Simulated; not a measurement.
System: MoS₂ (space group P-3m1).

Computed with an electronic-structure code: plane-wave DFT, no spin polarisation; energies at scaled volumes of the given cell, shape and fractions fixed, counted from the fit's minimum, third-order Birch-Murnaghan fit. All runs: no spin polarisation.

- k mesh: 9×9×4
- occupations: Fermi–Dirac
- smearing width: 0.05 eV
- potentials: built-in PAW

Settings that differ: r2SCAN: density cutoff 2000 eV, wave cutoff 500 eV; LDA: density cutoff 1680 eV, wave cutoff 420 eV.

Describe the result: the energy against volume, with one curve for each functional. The cases: r2SCAN; LDA.

The fitted equilibrium volumes, smallest first, are LDA 18.162, r2SCAN 18.977 Å³/atom. The fitted bulk moduli, smallest first, are r2SCAN 136.9, LDA 149.5 GPa.

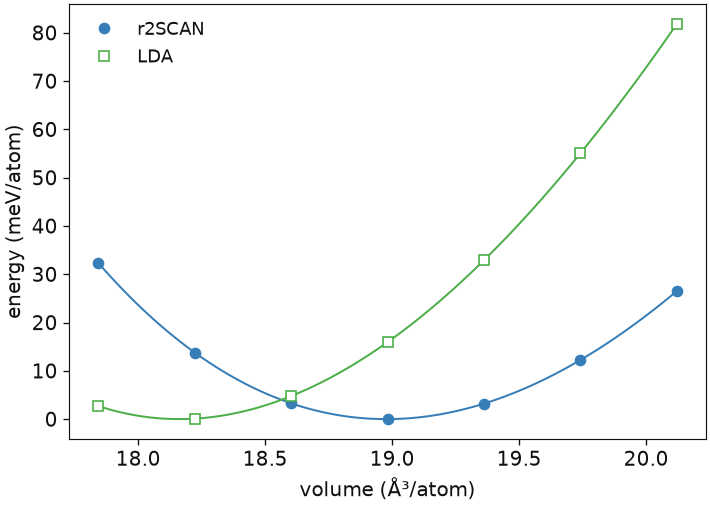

Limits of the calculation: the atomic fractions, and in a volume scan the shape, are frozen while scaling, which makes layered, chain and framework solids too stiff.

Run times: 16 timed runs behind this (inputs of 3 atoms) took 0.65 to 11 s of wall time each (median 1.4 s), on 2 threads of Intel Xeon 6975P-C (Granite Rapids). The hosts were shared with other jobs. The program was a development build.
